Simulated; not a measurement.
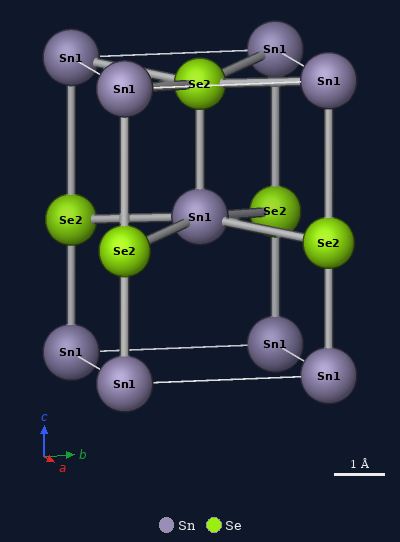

Fig. 1: The structure (ball-and-stick view of the cell 2 times as large as that of the calculation, set on its symmetry axes, seen slightly off an axis; atoms are numbered from 1 in the order of the input).

## What a change does: single-point calculation on SnSe

System: SnSe (I4mm, 2 atoms in the cell).
Method of the first run: DFT PBEsol, scalar-relativistic, plane waves, PAW, no spin polarisation.

The structure derives from an entry of the Crystallography Open Database. Text and figures count atoms from 1; the logs count them from 0 in places.

### Input, the first run
```yaml
crystal:
  lattice:
    - [0.0, 3.01, 3.01]
    - [3.01, 0.0, 3.01]
    - [3.01, 3.01, 0.0]
  atoms:
    - { symbol: Sn, position: [0.0, 0.0, 0.0] }
    - { symbol: Se, position: [0.549833887, 0.549833887, 0.450166113] }
basis:
  ecutwfc: 420
kpoints:
  mp_grid: { grid: [8, 8, 8] }
hamiltonian:
  xc: pbesol
scf:
  occupations: { method: gaussian, width: 0.05 }
output:
  forces: true
  stress: true
  eigenvalues: true
```

Hardware: 1 thread of an Arm (aarch64) CPU, shared host.

### Output, shortened to warnings, some set-up lines, iterations and results (the first run)
```
Basis set: ecut = 420 eV, 1067 PW (Γ), exchange–correlation on 60×60×60 points (8 copies of the dense FFT grid, shifted against one another)
Symmetry: 8 space group operations
k-points: 59 of 512 (time reversal used)
Initial density: superposition of atomic densities (neutral atoms: chi_scale 0, normalization atom), corrected by the library's trained network
[...]
SCF iter   1: F=—  HF=-11374.828997 eV  |F-HF|=—  |Δ(HF+E_count)|=         —  Δρ=3.12e-3  dr2=8.79e-3  ethr=1.77e-3  ⟨swp⟩=6.0  Hψ=5482  notcnv=0
SCF iter   2: F=—  HF=-11374.825037 eV  |F-HF|=—  |Δ(HF+E_count)|=   3.96e-3  Δρ=1.29e-3  dr2=1.01e-3  ethr=2.93e-5  ⟨swp⟩=2.0  Hψ=2121  notcnv=0
SCF iter   3: F=—  HF=-11374.824705 eV  |F-HF|=—  |Δ(HF+E_count)|=   3.32e-4  Δρ=4.10e-4  dr2=6.66e-5  ethr=3.37e-6  ⟨swp⟩=2.9  Hψ=1939  notcnv=0
SCF iter   4: F=—  HF=-11374.824711 eV  |F-HF|=—  |Δ(HF+E_count)|=   6.50e-6  Δρ=1.56e-4  dr2=5.93e-6  ethr=2.22e-7  ⟨swp⟩=2.6  Hψ=1971  notcnv=0
SCF iter   5: F=—  HF=-11374.824716 eV  |F-HF|=—  |Δ(HF+E_count)|=   4.40e-6  Δρ=3.44e-5  dr2=7.80e-7  ethr=1.98e-8  ⟨swp⟩=2.5  Hψ=1967  notcnv=0
SCF iter   6: F=-11374.824715 eV  HF=-11374.824716 eV  |F-HF|=2.99e-8  |Δ(HF+E_count)|=   2.97e-7  Δρ=5.72e-6  dr2=1.92e-8  ethr=3.33e-10  ⟨swp⟩=3.1  Hψ=4980  notcnv=0
SCF 1 converged in 6 iterations: F = -11374.824715 eV  dr2 = 1.92e-8
SCF converged after 6 iterations
Free energy (F): -11374.824715 eV
Harris-Foulkes:  -11374.824716 eV  (|F-HF|=2.99e-8)
Internal energy: -11374.824715 eV  (E = F + TS)
E sigma→0 (E₀):  -11374.824715 eV
Fermi energy:    9.160321 eV
--- Per-component energies (eV) ---
  E_band       = -481.087058
  E_kinetic    = 303.875497
  E_local      = -3350.930925  (includes V_loc(G=0)·N_el)
  E_nonlocal   = -623.577448
  E_hartree    = 1758.250916
  E_xc         = -483.347748
  E_vxc        = -195.604866  (∫ρ·V_xc dr)
  E_paw        = -5929.503437  (= ΣΔE_a)
  E_vpaw       = -131.358997  (= ΣTr[D̂ρ^β])
  E_aug_tail   = -0.000614  (compensation charges beyond the density's cutoff)
  E_ewald      = -3050.884246
  E_core_change = 1.293290  (= ΣΔE_core)
  E_smearing   = -0.000000  (= −TS)
  E_closure    = -0.000000  (closes the sum)
  Σ components = -11374.824715   (vs F -11374.824715, Δ=0.00e0)
--- Forces (eV/Å), atoms counted from 1 ---
  atom   1  Sn    -0.00000000     0.00000000     0.34810630
  atom   2  Se     0.00000000     0.00000000    -0.34812738
  max |Σ_I F_I| component: 2.11e-5 eV/Å
--- Stress (GPa, compression-positive) ---
       -1.463880       0.000000       0.000000
        0.000000      -1.463880       0.000000
        0.000000       0.000000       1.420684
  P = ⅓ Tr σ = -0.5024 GPa (-5.024 kbar)
```

For the second run the input was changed thus:
```diff
-    - { symbol: Se, position: [0.549833887, 0.549833887, 0.450166113] }
+    - { symbol: Se, position: [0.4875415282, 0.4875415282, 0.5124584718] }
```

What does this change do to the results?

With the same functional and potentials, the second run lies 12.8 meV per atom lower. The gap on the mesh goes from 0.89 to 0.67 eV. The pressure goes from −0.50 to −1.85 GPa. The largest force goes from 0.348 to 0.001 eV/Å. The number of SCF iterations is the same.

### Output, shortened to warnings, some set-up lines, iterations and results (the second run)
```
Basis set: ecut = 420 eV, 1067 PW (Γ), exchange–correlation on 60×60×60 points (8 copies of the dense FFT grid, shifted against one another)
Symmetry: 8 space group operations
k-points: 59 of 512 (time reversal used)
Initial density: superposition of atomic densities (neutral atoms: chi_scale 0, normalization atom), corrected by the library's trained network
[...]
SCF iter   1: F=—  HF=-11374.853863 eV  |F-HF|=—  |Δ(HF+E_count)|=         —  Δρ=2.72e-3  dr2=6.38e-3  ethr=1.77e-3  ⟨swp⟩=6.0  Hψ=5450  notcnv=0
SCF iter   2: F=—  HF=-11374.850559 eV  |F-HF|=—  |Δ(HF+E_count)|=   3.30e-3  Δρ=1.09e-3  dr2=6.93e-4  ethr=2.13e-5  ⟨swp⟩=2.0  Hψ=2134  notcnv=0
SCF iter   3: F=—  HF=-11374.850335 eV  |F-HF|=—  |Δ(HF+E_count)|=   2.24e-4  Δρ=3.36e-4  dr2=5.53e-5  ethr=2.31e-6  ⟨swp⟩=2.2  Hψ=1766  notcnv=0
SCF iter   4: F=—  HF=-11374.850338 eV  |F-HF|=—  |Δ(HF+E_count)|=   3.16e-6  Δρ=1.42e-4  dr2=6.29e-6  ethr=1.84e-7  ⟨swp⟩=2.1  Hψ=1989  notcnv=0
SCF iter   5: F=—  HF=-11374.850342 eV  |F-HF|=—  |Δ(HF+E_count)|=   3.79e-6  Δρ=3.16e-5  dr2=4.00e-7  ethr=2.10e-8  ⟨swp⟩=2.0  Hψ=1992  notcnv=0
SCF iter   6: F=-11374.850341 eV  HF=-11374.850341 eV  |F-HF|=7.12e-8  |Δ(HF+E_count)|=   2.75e-7  Δρ=5.85e-6  dr2=1.67e-8  ethr=3.33e-10  ⟨swp⟩=6.0  Hψ=5321  notcnv=0
SCF 1 converged in 6 iterations: F = -11374.850341 eV  dr2 = 1.67e-8
SCF converged after 6 iterations
Free energy (F): -11374.850341 eV
Harris-Foulkes:  -11374.850341 eV  (|F-HF|=7.12e-8)
Internal energy: -11374.850341 eV  (E = F + TS)
E sigma→0 (E₀):  -11374.850341 eV
Fermi energy:    9.170124 eV
--- Per-component energies (eV) ---
  E_band       = -480.629922
  E_kinetic    = 303.215455
  E_local      = -3329.317668  (includes V_loc(G=0)·N_el)
  E_nonlocal   = -623.609138
  E_hartree    = 1747.768851
  E_xc         = -483.158662
  E_vxc        = -195.341104  (∫ρ·V_xc dr)
  E_paw        = -5929.353988  (= ΣΔE_a)
  E_vpaw       = -131.124565  (= ΣTr[D̂ρ^β])
  E_aug_tail   = -0.000585  (compensation charges beyond the density's cutoff)
  E_ewald      = -3061.687897
  E_core_change = 1.293290  (= ΣΔE_core)
  E_smearing   = -0.000000  (= −TS)
  E_closure    = 0.000000  (closes the sum)
  Σ components = -11374.850341   (vs F -11374.850341, Δ=0.00e0)
--- Forces (eV/Å), atoms counted from 1 ---
  atom   1  Sn     0.00000000     0.00000000    -0.00134707
  atom   2  Se     0.00000000     0.00000000     0.00134902
  max |Σ_I F_I| component: 1.96e-6 eV/Å
--- Stress (GPa, compression-positive) ---
       -1.902045       0.000000       0.000000
        0.000000      -1.902045       0.000000
        0.000000       0.000000      -1.749919
  P = ⅓ Tr σ = -1.8513 GPa (-18.513 kbar)
```

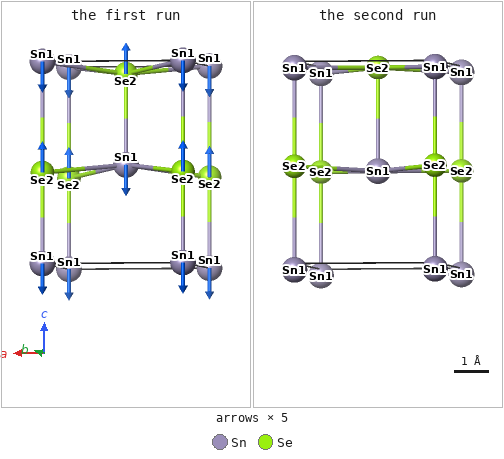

Fig. 2: The two input geometries at one scale (ball-and-stick view of the cell 2 times as large as that of the calculation, set on its symmetry axes, seen at an oblique angle). The blue arrows on the first give the shifts of the atoms relative to the cell, magnified 5 times. The largest moves, 0.19 Å, are those of Sn1 and Se2. Largest moves by element: Se 0.19 Å, Sn 0.19 Å. The lattice vectors keep their values. Among the contacts that change: Sn1–Se2 2.710 → 3.085 Å.

### The two runs side by side

| quantity | the first run | the second run |
| --- | --- | --- |
| outcome | converged | converged |
| free energy per atom (eV) | −5687.4124 | −5687.4252 |
| gap on the mesh (eV) | 0.89 | 0.67 |
| pressure (GPa) | −0.50 | −1.85 |
| largest force (eV/Å) | 0.348 | 0.001 |
| SCF iterations | 6 | 6 |
| irreducible k-points | 59 | 59 |
| plane waves at Γ | 1067 | 1067 |
| wall time (shared host) | 4.5 s | 4.6 s |
